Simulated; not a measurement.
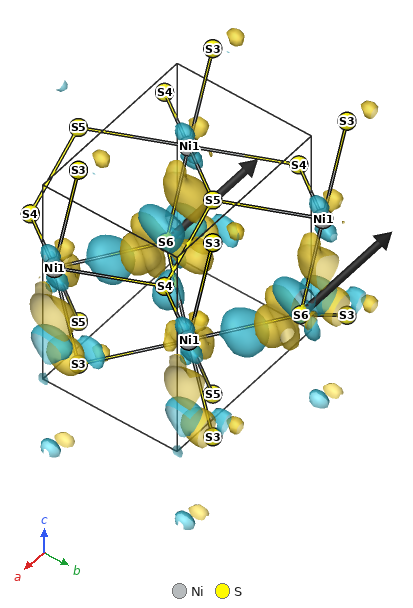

NiS$_{2}$. S6 was moved by 0.05 Å along [−2 1 1] in the axes of the cell drawn (arrow, not to scale). Change of the density less the rigid motion of the neutral atom's own density: yellow surfaces at +0.006 and cyan ones at −0.006 e/Å³, in the cell of the calculation (origin moved) seen along [111].

Space group Pnnm; spin-polarised. Net moment 0.0 μB in the 6-atom cell of the calculation; other magnetic orders weren't tried. r2SCAN tends to overestimate the moments of metals. The cell comes from a database of computed structures, not from a measurement.

All numbers below come from an electronic-structure code, DFT r2SCAN, scalar-relativistic, plane waves, PAW.

Core electrons are frozen (PAW), so the fields are smoothed inside the atomic spheres.

Q: How do the electrons respond beyond following the atom?

A: About 0.06 e is rearranged in the cell. Outside the cores the largest gain lies at the edge of the masked core of S, and the largest loss lies there too, on other sides.

Q: How much does the computed force on the atom change?

A: The force on it changes by 0.48 eV/Å along the move, against it: a stiffness of about 9.7 eV/Å² for this sublattice shift.

Run times: 5.4 min (moved atom) and 2.2 min (base cell), on 2 threads of Arm Neoverse V1, on a shared host.
